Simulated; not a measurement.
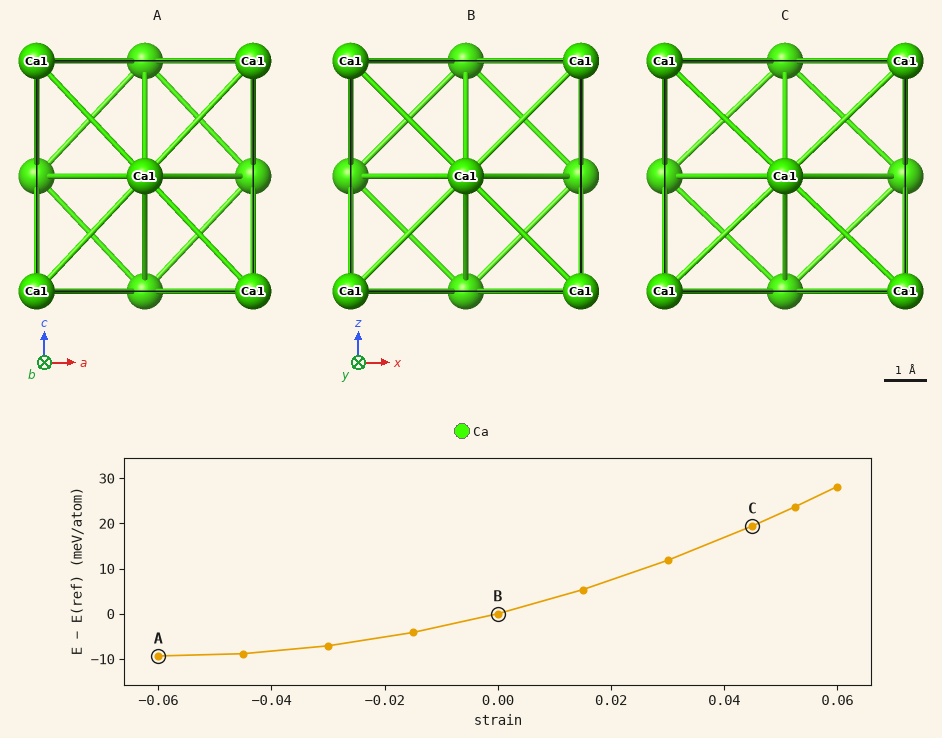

A crystal of Ca (Fm-3m): the cell is strained along x alone, with the atoms kept at their fractional coordinates. x, y and z are the Cartesian axes of the input. The lettered frames are marked on the plot. A ball-and-stick model of the conventional cell (4 times the calculation's cell), seen along the b axis. Lengths and directions refer to the drawn axes.

Theory: DFT PBEsol, scalar-relativistic, plane waves, PAW. Set-up: plane-wave cutoff 420 eV; k-point mesh 14 × 14 × 14; occupations gaussian; smearing width 0.15 eV; no spin polarisation. Energies (free energies at the smearing named) are counted from the cell as listed in its source, which wasn't relaxed.

**Read off the main features of the energy profile.**

The lowest computed point lies at the strain −0.06 (−9.3 meV/atom). At the ends of the scan the energy is −9.3 meV/atom (−0.06) and 28.2 meV/atom (0.06). The unrelaxed reference is under a pressure of −1.2 GPa, which tilts the curve. The distortion takes the space group from Fm-3m to I4/mmm. At the strain −0.06 the cell of the drawing goes a 5.588 → 5.253 Å.

Run times: 10 of the runs behind this (PBEsol single point) took 3.4 to 5.4 s of wall time each (median 4.7 s), on one thread of Arm Neoverse V1 (where recorded). Some hosts were shared, and the program was a development build.
